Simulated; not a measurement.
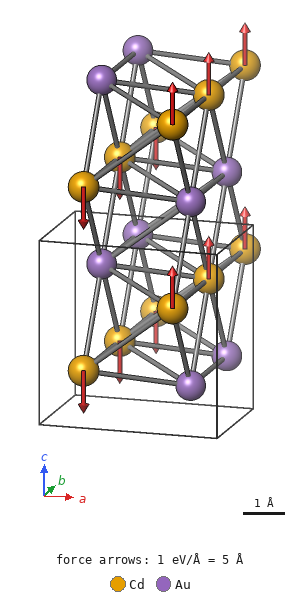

A changed version of a symmetric starting cell of CdAu, with the computed forces as red arrows. Besides, all lengths are scaled by −3.9 % (volume −11.2 %). Style: ball-and-stick. Shown: the cell of the calculation, repeated 1 × 2 × 2 with one cell outlined, slightly off an axis.

The calculation used DFT r2SCAN, scalar-relativistic, plane waves, PAW. (plane-wave cutoff 500 eV; k-point mesh 10 × 14 × 10; occupations gaussian; smearing width 0.1 eV; no spin polarisation)

> Describe the distortion and the response.

The atoms keep their fractional coordinates. No relaxation follows. The starting cell wasn't computed here and needn't be at equilibrium, so pressure and forces aren't due to the change alone. Some distances before and after: Cd–Cd 3.154 → 3.032 Å, Au–Au 3.154 → 3.032 Å, Cd–Cd 3.003 → 2.887 Å, Au–Au 3.003 → 2.887 Å. The space group stays Pmma (No. 51). The pressure is 23.5 GPa (not all of it need come from the change, since the unchanged cell can be under pressure at this level too). The principal stresses (compression positive) are 25.3 GPa along c, 23.4 GPa along a, 21.8 GPa along b. The largest forces, 0.22 eV/Å, act on 2 Cd atoms of the calculation's cell.

Run time: the r2SCAN single point behind this (4 atoms in its input) took 2.8 min of wall time on one thread (processor not recorded). Command: `dft run input.yaml --threads 1 --pin off --max-ram 1331MiB --backend cpu --events-out ev --progress --plain --runs-dir out`. The program was a development build.
